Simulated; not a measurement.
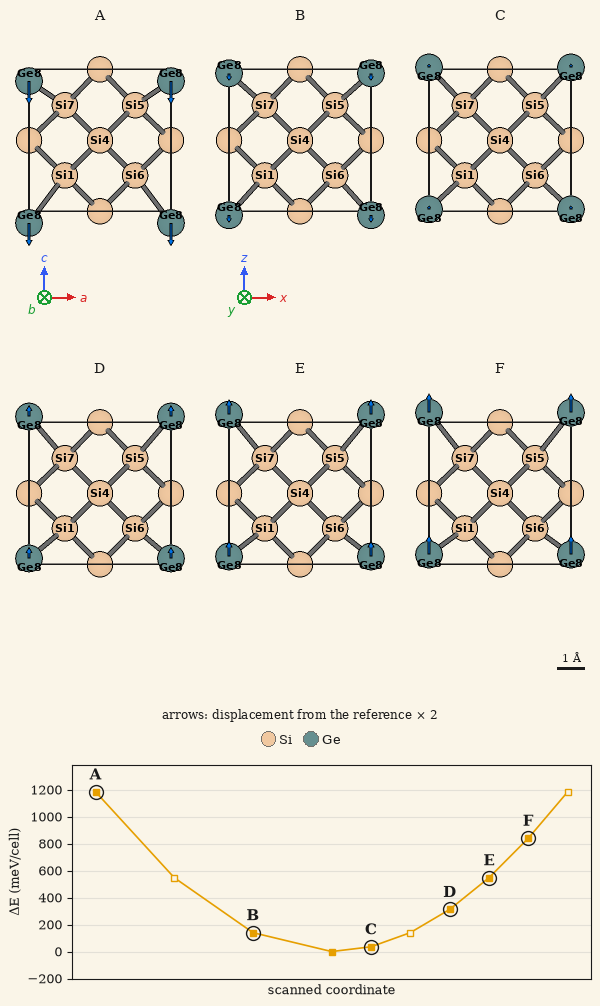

A scan of a crystal of Si₇Ge (P-43m) along one coordinate. Hollow markers are points alike by symmetry, not computed again. The picture is a ball-and-stick view of the cell of the calculation, seen along the b axis. Blue arrows: displacements from the reference.

Theory: DFT PBEsol, scalar-relativistic, plane waves, PAW. (plane-wave cutoff 420 eV; k-point mesh 6 × 6 × 6; occupations gaussian; smearing width 0.03 eV; no spin polarisation). Energies (free energies at the smearing named) are counted from the relaxed crystal.

Q: Which coordinate changes from frame to frame?

A: The Ge atom (one in each cell of 8 atoms) is moved along Cartesian [0 0 1], all else fixed. In the frames the displacement is −0.45 Å (A), −0.15 Å (B), 0.075 Å (C), 0.225 Å (D), 0.30 Å (E), 0.375 Å (F). Of the computed points the lowest is at the displacement 0.00 Å, 0 meV/cell. The end points stand at 1184 meV/cell (−0.45 Å) and 1184 meV/cell (0.45 Å). A fit over the points gives a curvature at zero of about 12 eV/Å². The well is symmetric. At the highest point the shortest interatomic distance is 2.16 Å, against 2.36 Å in the reference. The distortion takes the space group from P-43m to Cmm2. The band gap on the mesh, 0.28 eV in the reference, closes at −0.45 Å, 0.375 Å.

Timing: 7 of the runs behind this (PBEsol single point; inputs of 8 atoms) took 5.3 to 7.3 s of wall time each (median 5.6 s), on 2 threads of Intel Xeon 6975P-C (Granite Rapids) or Intel Xeon Platinum 8259CL (Skylake/Cascade Lake). The hosts were shared, so the times are rough. The program was a development build.
